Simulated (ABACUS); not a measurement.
# A series of single points on BN

System: BN (P6₃mc, 4 atoms in the cell).
Method: Kohn-Sham DFT of a periodic cell, LDA, GBRV ultrasoft 1.5 LDA, no spin polarisation (ABACUS 3.10.1).

The 7 runs differ only in the geometry, by an even scaling of the cell at fixed fractional positions. The structure derives from a Materials Project entry.

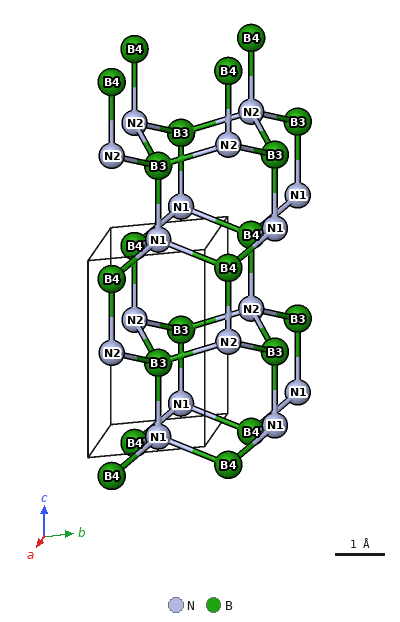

Figure 1. The structure of run 4 (ball-and-stick view of the cell of the calculation, repeated 2 × 2 × 2, seen slightly off an axis; atoms are numbered from 1 in the order of the input).

### Input file of run 4
```
INPUT_PARAMETERS
suffix              BN
calculation         scf
basis_type          pw
pseudo_dir          ./
symmetry            1
dft_functional      pz
ecutwfc             40
pseudo_rcut         10
nspin               1
nbands              12
ks_solver           dav
smearing_method     fd
smearing_sigma      0.00367493
scf_thr             1e-08
scf_nmax            100
mixing_type         broyden
mixing_beta         0.7
cal_force           1
cal_stress          1
ecutrho             320
kpar                4
```

### File STRU of run 4
```
ATOMIC_SPECIES
N 14.0070 n_lda_v1.2.uspp.F.UPF
B 10.8100 b_lda_v1.4.uspp.F.UPF

LATTICE_CONSTANT
1.8897261246

LATTICE_VECTORS
2.5539396017 0.0000000000 0.0000000000
-1.2769698009 2.2117765748 0.0000000000
0.0000000000 0.0000000000 4.2268550000

ATOMIC_POSITIONS
Direct

N
0.0
2
0.3333333333 0.6666666667 0.1252760000 1 1 1
0.6666666667 0.3333333333 0.6252760000 1 1 1

B
0.0
2
0.3333333333 0.6666666667 0.4997240000 1 1 1
0.6666666667 0.3333333333 0.9997240000 1 1 1
```

### File KPT of run 4
```
K_POINTS
0
Gamma
10 10 5 0 0 0
```

Command:
```bash
OMP_NUM_THREADS=1 mpirun -np 4 abacus > log
```

Lattice vectors (Å) and fractional positions of run 4:
```
   2.553940    0.000000    0.000000
  -1.276970    2.211777    0.000000
   0.000000    0.000000    4.226855
N   0.333333  0.666667  0.125276
N   0.666667  0.333333  0.625276
B   0.333333  0.666667  0.499724
B   0.666667  0.333333  0.999724
```

Run 6 differs from it as follows:
```diff
-2.5539396017 0.0000000000 0.0000000000
--1.2769698009 2.2117765748 0.0000000000
-0.0000000000 0.0000000000 4.2268550000
+2.5875479243 0.0000000000 0.0000000000
+-1.2937739622 2.2408822359 0.0000000000
+0.0000000000 0.0000000000 4.2824778918
```

### Results, with one run withheld

| run | volume per atom (Å³) | free energy per atom, from the lowest run given (meV) | pressure (GPa) | gap on the mesh (eV) |
| --- | --- | --- | --- | --- |
| 1 | 5.611 | 5.75 | 12.13 | 5.08 |
| 2 | 5.730 | 0.00 | 3.11 | 5.11 |
| 3 | 5.850 | 0.65 | −5.07 | 5.14 |
| 4 | 5.969 | 7.12 | −12.51 | 5.16 |
| 5 | 6.088 | 18.87 | −19.27 | 5.18 |
| 6 | 6.208 | ? | ? | ? |
| 7 | 6.327 | 56.36 | −30.98 | 5.22 |

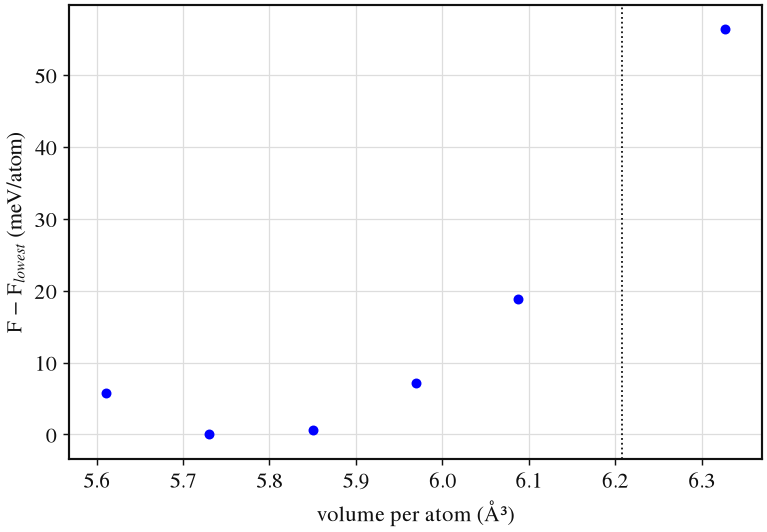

Figure 2. Free energy per atom of the runs given; the dotted line marks run 6.

What should run 6 give?

A cubic polynomial in V^(−2/3) (the Birch–Murnaghan form), fitted to the 6 runs given, misses them by at most 0.01 meV per atom. With x = V^(−2/3) − 0.30553 Å⁻², it reads F = 3.8764 − 1720.9 x + 1.699e+05 x² − 62200 x³ (meV per atom). At run 6 it gives 35.51 meV per atom, and the run itself gives 35.43. The slope of the fit gives a pressure −dF/dV of −25.26 GPa there, and the run prints −25.41 GPa. The two needn't agree exactly: the fit is approximate, and the printed stress carries an error of its own. The fit has its minimum at 5.777 Å³ per atom, where V d²F/dV² gives 402 GPa. Cell shape and fractional positions are held, so this is the stiffness under even scaling; the relaxed bulk modulus wasn't computed. The gap on the mesh goes, without turning, from 5.08 eV in run 1 to 5.22 eV in run 7; run 6 has 5.21 eV. These are gaps of this functional on this mesh, which can miss the band edges; they aren't the measured gap.

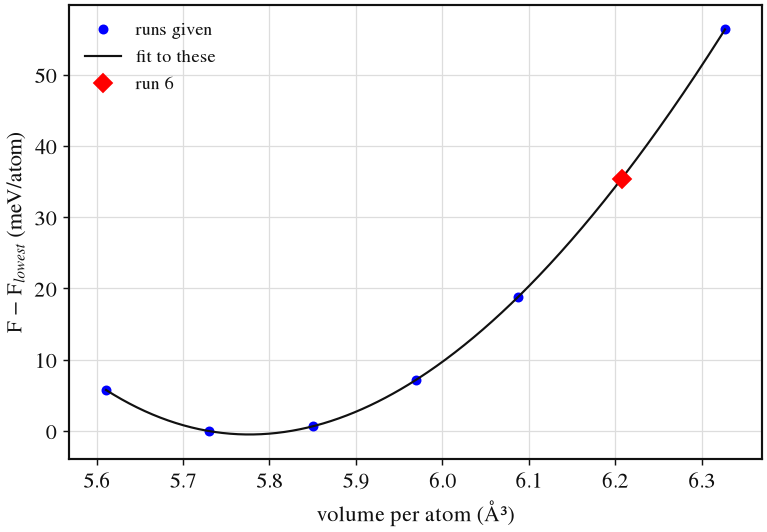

Figure 3. The fit and the withheld run.

### Some lines of the output (run 6)
```
[...]
                          Volume (Bohr^3) = 167.571
                             Volume (A^3) = 24.8314
 E_Fermi        1.0340761107         14.0693272710
 E_Fermi        0.9696358432         13.1925724525
 E_Fermi        0.9608899124         13.0735779589
 E_Fermi        0.9690035647         13.1839698619
 E_Fermi        0.9686632771         13.1793400115
 E_Fermi        0.9687440909         13.1804395404
 E_KS(sigma->0) -53.4711139237       -727.5118277688
 E_Fermi        0.9687407008         13.1803934156
 final etot is -727.51182777 eV
 EFERMI = 13.180393416 eV
 TOTAL-PRESSURE: -254.051227 KBAR
 !FINAL_ETOT_IS -727.5118277688426360 eV
```

Cost: 7 timed runs behind this (LDA equation of state; inputs of 4 atoms) took 2 to 2.9 s of wall time each (median 2.7 s), on 4 MPI ranks of Intel Xeon 6975P-C (Granite Rapids). The hosts were shared with other jobs, which can slow a run.
